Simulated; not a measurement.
The coordinates of a crystal:

```cif
data_structure
_symmetry_space_group_name_H-M 'P 1'
_symmetry_Int_Tables_number 1
_cell_length_a 2.4589
_cell_length_b 2.4589
_cell_length_c 25.7949
_cell_angle_alpha 90.000
_cell_angle_beta 90.000
_cell_angle_gamma 120.000
_cell_volume 135.07
loop_
_atom_site_label
_atom_site_type_symbol
_atom_site_fract_x
_atom_site_fract_y
_atom_site_fract_z
_atom_site_occupancy
C1 C 0.66667 0.33333 0.29076 1
C2 C 0.33333 0.66667 0.29078 1
C3 C 0.33333 0.66667 0.43024 1
C4 C 0.00000 0.00000 0.43027 1
C5 C 0.00000 0.00000 0.56973 1
C6 C 0.66667 0.33333 0.56976 1
C7 C 0.66667 0.33333 0.70922 1
C8 C 0.33333 0.66667 0.70924 1
```

**Characterise the structure given above.**

The element is carbon. The cell holds eight atoms. The C atoms are each bonded to three C in a trigonal planar arrangement at 1.42 Å. The contacts within bonding distance build C layers parallel to (001).

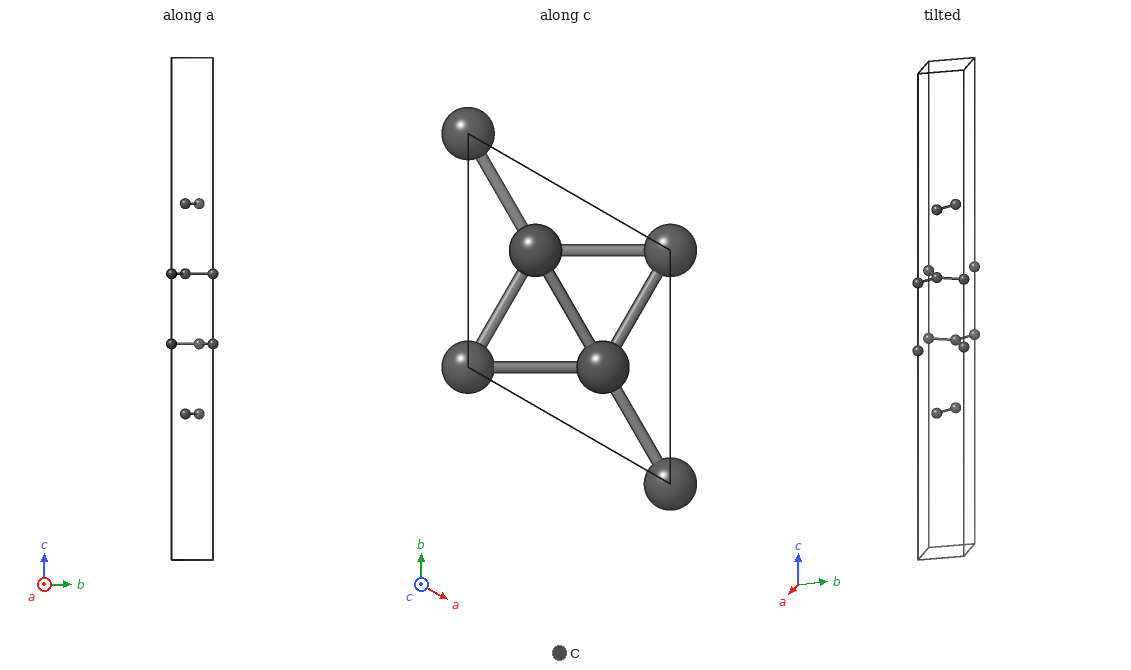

Structure drawing (ball-and-stick), viewed along the a axis, along the c axis and slightly off an axis. The frame is the simulation cell; atoms at its boundary are shown with their periodic copies. Colours: carbon dark grey.

Starting structure: a structure based on an entry of the Crystallography Open Database, from which, or from its relaxed cell, a slab was cut. The atoms were relaxed in a fixed cell with DFT PBEsol, scalar-relativistic, plane waves, PAW.

The PBEsol relaxation behind this (8 atoms in its input) needed 25 s on one thread of Intel Xeon Platinum 8175M (Skylake/Cascade Lake), with a peak memory of 0.43 GiB. Launch command: `dft run input.yaml --threads 1 --pin off --max-ram 2560MiB --backend cpu --events-out ev --progress --plain --runs-dir out`. The host was shared, and the program was a development build.
